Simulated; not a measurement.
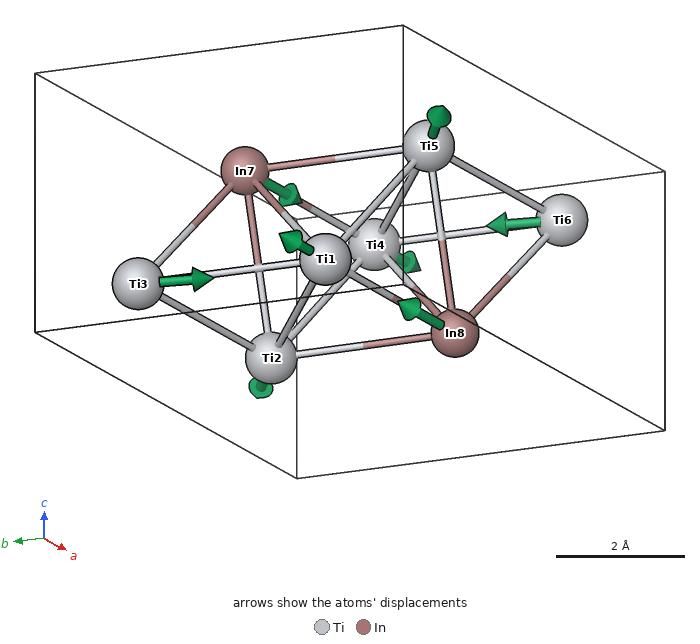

The lowest optical mode of crystalline Ti3In, space group P6₃/mmc (No. 194), at the zone centre. The green arrows are the displacements of the atoms (eigenvector over the root of the mass), of arbitrary overall length and sign. The picture is a ball-and-stick view of the cell of the calculation, seen from a free direction.

The calculation used an electronic-structure code, DFT PBE, scalar-relativistic, plane waves, PAW.

Input
```yaml
crystal:
  lattice:
    - [5.9324984235, 0.0, 0.0]
    - [-2.9662492117, 5.1376943427, 0.0]
    - [0.0, 0.0, 4.7987629413]
  atoms:
    - { symbol: Ti, position: [0.1638341184, 0.3276682368, 0.25] }
    - { symbol: Ti, position: [0.6723317632, 0.8361658816, 0.25] }
    - { symbol: Ti, position: [0.1638341184, 0.8361658816, 0.25] }
    - { symbol: Ti, position: [0.8361658816, 0.6723317632, 0.75] }
    - { symbol: Ti, position: [0.3276682368, 0.1638341184, 0.75] }
    - { symbol: Ti, position: [0.8361658816, 0.1638341184, 0.75] }
    - { symbol: In, position: [0.3333333333, 0.6666666667, 0.75] }
    - { symbol: In, position: [0.6666666667, 0.3333333333, 0.25] }
basis:
  ecutwfc: 420
kpoints:
  mp_grid: { grid: [6, 6, 8] }
hamiltonian:
  xc: pbe
scf:
  occupations: { method: fermi_dirac, width: 0.15 }
output:
  eigenvalues: true
phonons:
  method: dfpt
  eigenvectors: true
  qmesh: [1, 1, 2]
  temperatures: { t_max: 1000, t_step: 100 }
  qpath:
    path:
      - [[0.0, 0.0, 0.0], [0.5, 0.0, 0.0], [0.33333333, 0.33333333, 0.0], [0.0, 0.0, 0.0], [0.0, 0.0, 0.5], [0.5, 0.0, 0.5], [0.33333333, 0.33333333, 0.5], [0.0, 0.0, 0.5]]
      - [[0.5, 0.0, 0.5], [0.5, 0.0, 0.0]]
      - [[0.33333333, 0.33333333, 0.5], [0.33333333, 0.33333333, 0.0]]
    npoints: 8
```

Run as
```bash
dft run input.yaml --threads 1 --pin off --max-ram 2560MiB --backend cpu --events-out ev --progress --plain --runs-dir out
```

The frequencies depend somewhat on the k-mesh and the smearing.

Is this crystal at a minimum with respect to the drawn distortion?

Answer. Yes: this softest mode has a real frequency, and so have all others here. That speaks for this wave vector alone: the rest of the zone isn't judged here. This is the E₂g mode (doubly degenerate; one member of the set is drawn) at 80 cm⁻¹, the lowest optical level, Raman-active by symmetry. Atoms of one kind move against one another, with no net shift of any sublattice; the kinetic energy is shared as In 54 %, Ti 46 %.

A run of the PBE phonon calculation behind this needed 28 min (wall time) on one thread of Intel Xeon at 2.5 GHz (Skylake/Cascade Lake), with a peak memory of 1.7 GiB. The host was shared, so the time is rough. The program was a development build.
